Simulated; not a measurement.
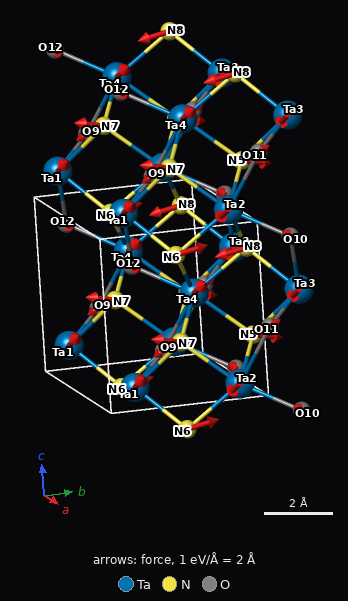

Starting geometry of crystalline TaNO (set up in P2_1/c) with the computed forces as red arrows. The picture is a ball-and-stick view of the cell of the calculation, repeated 2 × 1 × 2 with one cell outlined, seen slightly off an axis.

Level of theory: DFT, PBE, plane-wave PAW, default files, scalar-relativistic, frozen cores. (plane-wave cutoff 420 eV; k-point mesh 4 × 4 × 4; occupations fermi dirac; smearing width 0.02 eV; no spin polarisation; potentials kind: paw, frozen_core: stored; atoms relaxed in a fixed cell; force threshold 0.02 eV/Å; at most 60 steps)

What follows when this structure is relaxed?

Answer. It isn't relaxed: the largest force vector, on N atoms, is 0.51 eV/Å. The final displacements follow the starting forces only in part (cosine between the two patterns 0.62). The energy falls by 3.1 meV per atom in 4 accepted moves (5 points after the start). Largest force component: 0.5 eV/Å at the start, 0.015 eV/Å at the end. 1 step only repeated the SCF at the same geometry. The largest moves, 0.034 Å, are those of O9, O10, O11 and O12. O9 goes along [−1 −3 1]. Largest moves by element: O 0.034 Å, N 0.018 Å, Ta 0.013 Å. The lattice vectors keep their values. Near-neighbour distances that change, for instance: Ta1–Ta3 3.383 → 3.404 Å, Ta1–O10 2.047 → 2.066 Å, Ta1–N8 2.134 → 2.152 Å, Ta1–N5 2.069 → 2.052 Å. The space group stays P2_1/c (No. 14). Cost: 31 s on 1 thread of AMD EPYC 9R14 (Zen 4) (shared host), peak memory 0.55 GiB.
